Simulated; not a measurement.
# Calculations on ScAl

Part 1: Relaxation

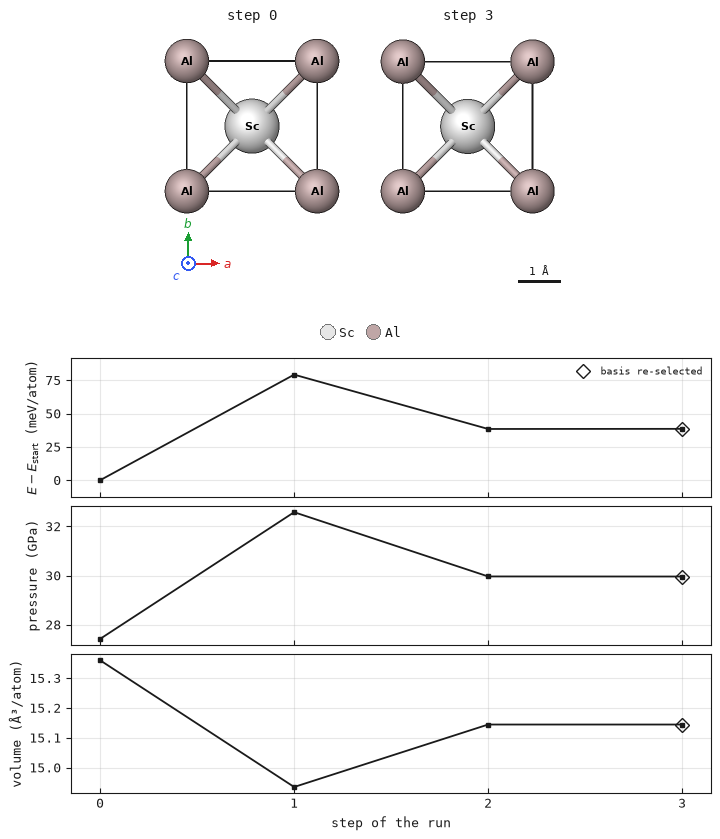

First and last geometry of a relaxation of solid ScAl (set up in Pm-3m), with the history of the run. The picture is a ball-and-stick view of the cell of the calculation, seen along the c axis.

Case: relaxed at 30 GPa.

All numbers below come from DFT r2SCAN, scalar-relativistic, plane waves, PAW. Settings: plane-wave cutoff 500 eV; k-point mesh 14 × 14 × 14; occupations gaussian; smearing width 0.1 eV; target pressure 30 GPa; no spin polarisation; cell and atoms relaxed; force threshold 0.008 eV/Å; at most 50 steps.

Question: Did the run converge, and what did it change?

Answer: It converged. The atoms keep their places relative to the cell (all moves are under 0.005 Å). The volume changes by −1.4 %, with a = b = c 3.132 → 3.117 Å (−0.5 %). Near-neighbour distances that change, for instance: Sc–Sc 3.132 → 3.117 Å, Al–Sc 2.712 → 2.700 Å. The space group stays Pm-3m (No. 221). After 2 accepted moves (3 points after the start) the energy has risen by 38.6 meV per atom. With the target pressure of 30 GPa, the enthalpy E + pV changes by −1.8 meV per atom. All forces vanish by symmetry, so only the cell relaxes. The pressure goes from 27.42 to 29.96 GPa. The SCF was repeated once at an unchanged geometry on a basis and grid sized afresh for the cell, which shifted the energy by 0.1 meV per atom at most.

| step | E − E(0), meV/atom | pressure, GPa | volume, Å³/atom | note |
| --- | --- | --- | --- | --- |
| 0 | 0.00 | 27.42 | 15.360 |  |
| 1 | 79.25 | 32.58 | 14.935 |  |
| 2 | 38.46 | 29.96 | 15.145 |  |
| 3 | 38.55 | 29.96 | 15.145 | same geometry, new basis |

Part 2: Relaxation

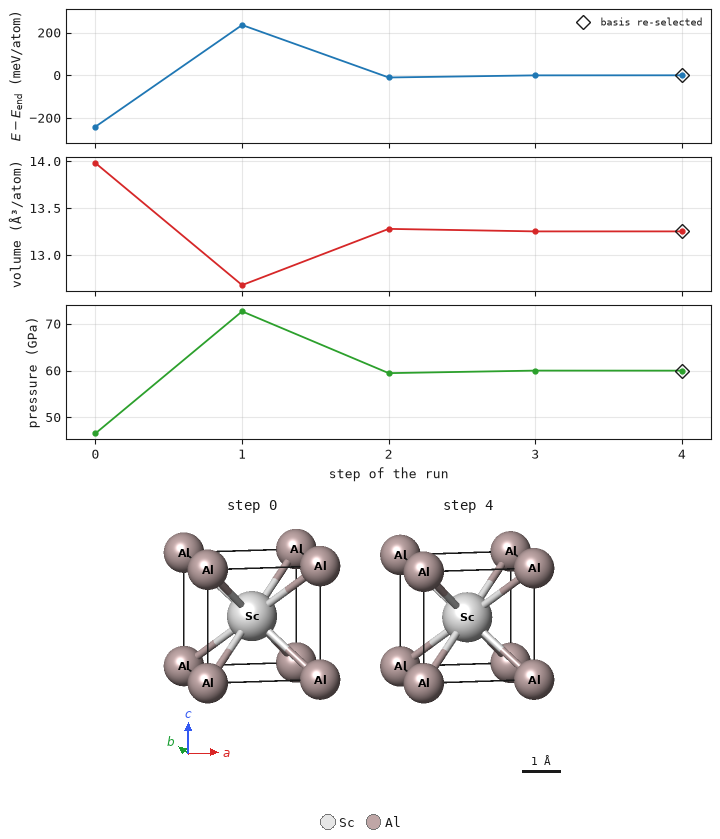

First and last geometry of a relaxation of solid ScAl (set up in Pm-3m), with the history of the run. Style: ball-and-stick. Shown: the cell of the calculation, slightly off an axis.

Case: relaxed at 60 GPa.

Theory: DFT r2SCAN, scalar-relativistic, plane waves, PAW. Set-up: plane-wave cutoff 500 eV; k-point mesh 14 × 14 × 14; occupations gaussian; smearing width 0.1 eV; target pressure 60 GPa; no spin polarisation; cell and atoms relaxed; force threshold 0.008 eV/Å; at most 50 steps.

Read the history and describe the run.

Answer. It converged. No atom moves by more than 0.005 Å relative to the cell. The drawn cell changes as follows: a = b = c 3.035 → 2.982 Å (−1.8 %); the volume changes by −5.2 %. Near-neighbour distances that change, for instance: Sc–Sc 3.035 → 2.982 Å, Al–Sc 2.629 → 2.582 Å. The space group stays Pm-3m (No. 221). The energy rises by 241 meV per atom in 3 accepted moves (4 points after the start). With the target pressure of 60 GPa, the enthalpy E + pV changes by −31.6 meV per atom. All forces vanish by symmetry, so only the cell relaxes. Pressure: 46.56 GPa at the start and 59.99 GPa at the end. At 1 point the geometry stayed and the basis and grid were re-selected for the new cell (energy shift of 0.3 meV per atom at most each time). The run took 26 s on 1 thread of Arm Neoverse V2, on a shared host, peak memory 0.41 GiB.

Part 3: A change

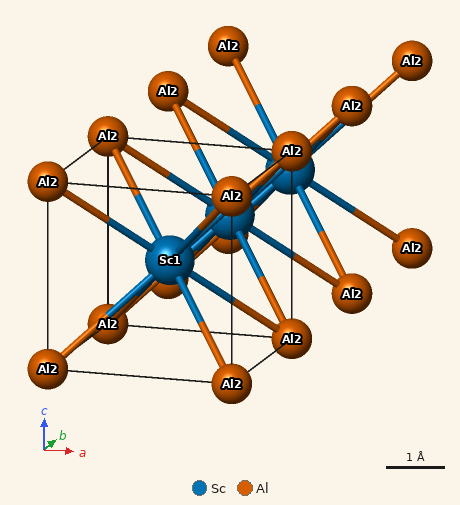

Reference structure: crystalline ScAl (set up in Pm-3m). Style: ball-and-stick. Shown: the cell of the calculation, repeated 1 × 3 × 1 with one cell outlined, slightly off an axis.

Computed with DFT r2SCAN, scalar-relativistic, plane waves, PAW. Settings: plane-wave cutoff 500 eV; occupations gaussian; smearing width 0.1 eV; no spin polarisation. The k-mesh is chosen for each cell (12×12×12, 14×14×14).

The variant: The crystal is put under a hydrostatic pressure of 30 GPa. Cell and atoms are relaxed at that pressure.

> What is the effect?

Energy change: +309 meV per atom. (The two runs use different k-meshes.) Pressure: 0.0 GPa before, 30.0 GPa after. Cell: a = b = c 3.369 → 3.117 Å (−7.5 %). Volume −20.8 %. The atoms keep their places relative to the cell (all moves are under 0.005 Å). Near-neighbour distances before and after: Al–Sc 2.918 → 2.700 Å. The space group stays Pm-3m (No. 221).

The changed structure in the same view:

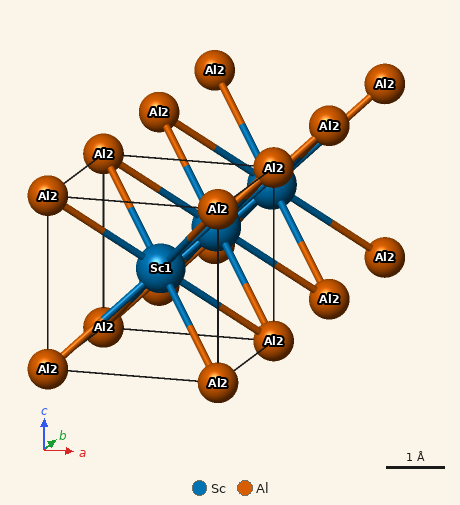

Part 4: Series

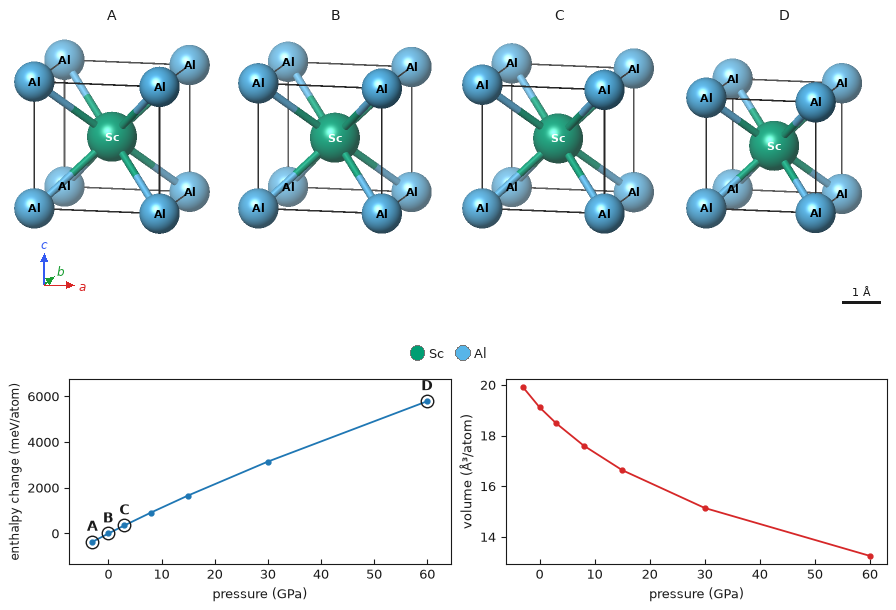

Members of a series of calculations on solid ScAl (set up in Pm-3m), marked on the first curve. Style: ball-and-stick. Shown: the cell of the calculation, slightly off an axis.

Method: DFT r2SCAN, scalar-relativistic, plane waves, PAW. Set-up: plane-wave cutoff 500 eV; occupations gaussian; smearing width 0.1 eV; no spin polarisation. The k-mesh is chosen for each cell (12×12×12, 14×14×14).

**How does the crystal respond to pressure?**

The structure is relaxed at several pressures. A (pressure −3.0 GPa): enthalpy change −365 meV/atom, volume 19.91 Å³ per atom. B (pressure 0.0 GPa): enthalpy change 0.0 meV/atom, volume 19.12 Å³ per atom. C (pressure 3.0 GPa): enthalpy change 352 meV/atom, volume 18.49 Å³ per atom. D (pressure 60.0 GPa): enthalpy change 5788 meV/atom, volume 13.25 Å³ per atom. The rest compares A with D. The drawn cell changes as follows: a = b = c 3.415 → 2.982 Å (−12.7 %); the volume changes by −33.4 %. Among the bonded contacts that change: Al–Sc 2.957 → 2.582 Å.
